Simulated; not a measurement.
MoS2

Input

```
crystal:
  lattice:
    - [1.5276580717, 0.8819937989, 5.7020644317]
    - [-1.5276580717, 0.8819937989, 5.7020644317]
    - [0.0, -1.7639875979, 5.7020644317]
  atoms:
    - { symbol: Mo, position: [0.0, 0.0, 0.0] }
    - { symbol: S, position: [0.7598864574, 0.7598864574, 0.7598864574] }
    - { symbol: S, position: [0.2401135426, 0.2401135426, 0.2401135426] }
basis:
  ecutwfc: 420
kpoints:
  mp_grid: { grid: [15, 15, 15] }
hamiltonian:
  xc: pbe
  dispersion: d3bj
scf:
  occupations: { method: gaussian, width: 0.1 }
output:
  forces: true
  stress: true
  eigenvalues: true
  write_density: true
  write_potential: true
  elf: true
  volumetric_format: npy
relax:
  adjacent_minimum: "off"
  f_tol: 0.01
  max_steps: 30
  cell: { stress_tol: 0.1, fix: [volume] }
```

Launched as:

```sh
dft run input.yaml --threads 1 --pin off --max-ram 2560MiB --backend cpu --events-out ev --progress --plain --runs-dir out
```

Below, planes, directions and counts refer to the conventional cell (a = 3.06 Å, b = 3.06 Å, c = 17.04 Å, α = 90.00°, β = 90.00°, γ = 120.00°).

The fields are those of the relaxed geometry.

Space group R-3m; changed on purpose from its base cell (volume × 0.91, shape and atoms relaxed); computed pressure about 7 GPa in this cell; computed without spin polarisation.

Method: DFT PBE+D3(BJ), scalar-relativistic, plane waves, PAW.

Core electrons are frozen (PAW), and the valence fields are smoothed inside the atomic spheres.

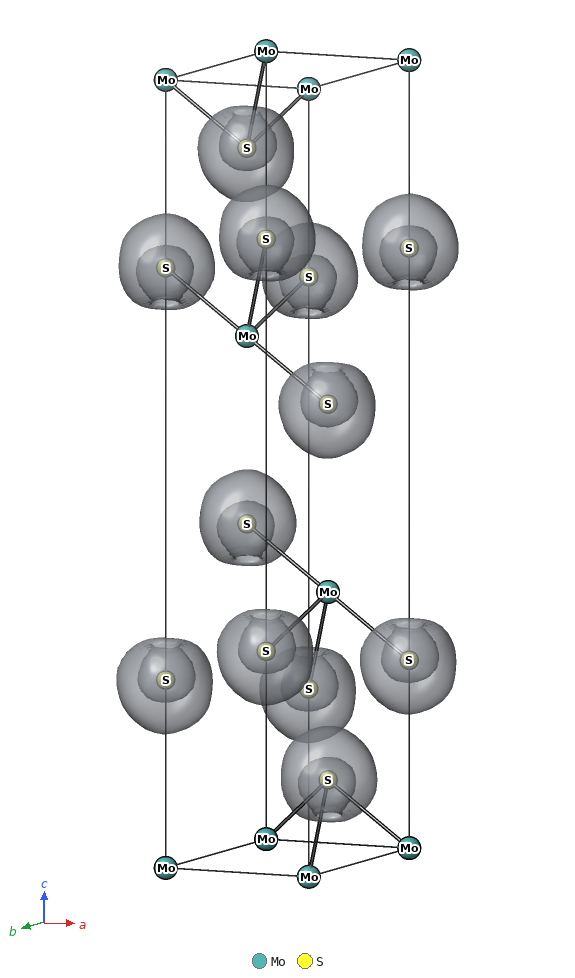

Figure 1. Isosurface of the electron localisation function at 0.75 (grey), seen at an oblique angle. Only the valence region is drawn (cores and ρ < 0.01 e/Å³ removed). Sticks mark near contacts.

**Identify the bonds, lone pairs and shells in this picture.**

The ELF exceeds this value in six regions wrapped around S (the valence shell of each), counted in one cell of 9 atoms. Regions shared between cells count once. Along the contacts the grid gives the following. Mo–S (2.40 Å): the ELF peaks at about 0.80 in the valence shell of S, 0.8 Å from its nucleus, and is about 0.35 at the midpoint.

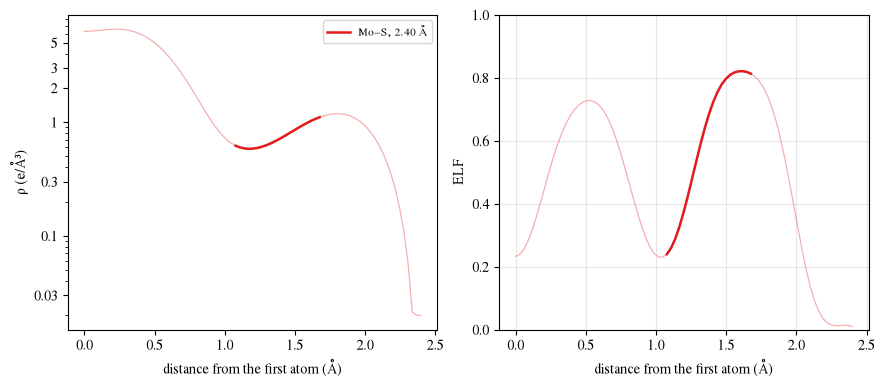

Figure 2. Valence charge density (pseudo) and electron localisation function along straight lines between neighbouring atoms. Thin, pale parts lie inside the atomic spheres.

**What can be read from the curves?**

Mo–S (2.40 Å): the density is about 0.58 e/Å³ at the midpoint; the ELF peaks at about 0.80 in the valence shell of S, 0.8 Å from its nucleus, and is about 0.35 at the midpoint.

**Metal or insulator at this level of theory?**

It has no gap at the Fermi level in this calculation; for some compounds with open d or f shells that is a failure of the functional, or of the magnetic order tried, and not a property.

Time and hardware: a run of the PBE+D3(BJ) fixed-volume relaxation behind this (3 atoms in its input) took 1.9 min (wall time) on one thread of Intel Xeon Platinum 8259CL (Skylake/Cascade Lake). The host was shared, so the time is rough. The program was a development build.
